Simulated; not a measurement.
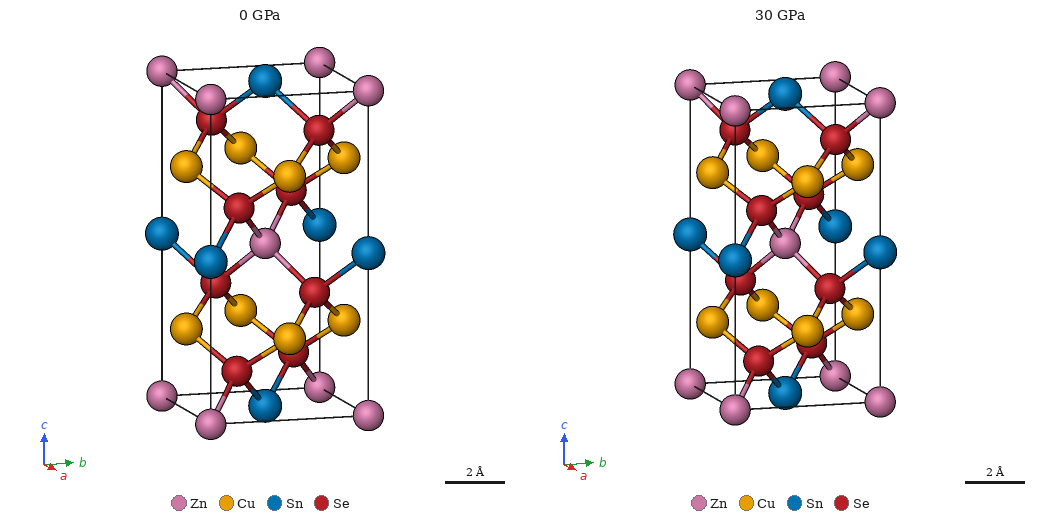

ZnCu2SnSe4, space group I-42m (No. 121), relaxed (cell and atoms) under a series of hydrostatic pressures; the conventional cell is drawn at the lowest and the highest, to one scale (sticks follow a distance rule). The start was a structure as deposited in the Crystallography Open Database.

Alike in all runs: unnamed code; functional PBEsol; potentials built-in PAW; cutoff 420 eV; k mesh 7 × 7 × 7 on the run's cell of 8 atoms; occupations fermi-dirac, width 0.05 eV; no spin polarisation; no spin-orbit coupling.

| pressure (GPa) | volume (Å³/atom) | a (Å) | c (Å) |
| --- | --- | --- | --- |
| 0.0 | 22.640 | 5.657 | 11.318 |
| 2.0 | 22.015 | 5.603 | 11.220 |
| 5.0 | 21.227 | 5.535 | 11.088 |
| 10.0 | ? | ? | ? |
| 20.0 | 18.717 | 5.308 | 10.629 |
| 30.0 | 17.656 | 5.207 | 10.420 |

Question: Fit a third-order Birch-Murnaghan equation to the rows given and use it to fill in the volume that is left out.

Answer: The fit gives V0 = 22.64 Å³/atom, B0 = 67 GPa and B0′ = 4.7, which puts the volume at 10.0 GPa at 20.20 Å³/atom. The run gave volume 20.194 Å³/atom; a 5.446 Å; c 10.894 Å.

Question: Which axis yields most up to 30 GPa?

Answer: The axes shrink nearly alike: a −8.0 %, c −7.9 %, against −22.0 % in volume.

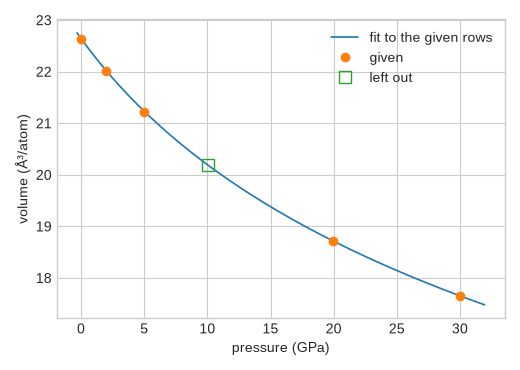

Volume against pressure, with the fit. The structure was kept in its own symmetry, so a change to another phase within this range wouldn't be seen. The gaps aren't listed, since this mesh can miss the band edges.

Caveat: the plane-wave basis is chosen anew once the cell has moved, so the energies of steps on either side of that aren't comparable; the run has no spin polarisation, which matters if the crystal is magnetic.

Timing: 6 timed runs behind this (PBEsol cell relaxation; inputs of 8 atoms) took 1.8 to 2.5 min of wall time each (median 2.1 min), on 4 threads of Arm Neoverse V1. Launch command: `dft run input.yaml --threads 4 --pin off --max-ram 11264MiB --backend cpu --events-out ev --progress --plain --runs-dir out`. The hosts were shared, so the times are rough. The program was a development build.
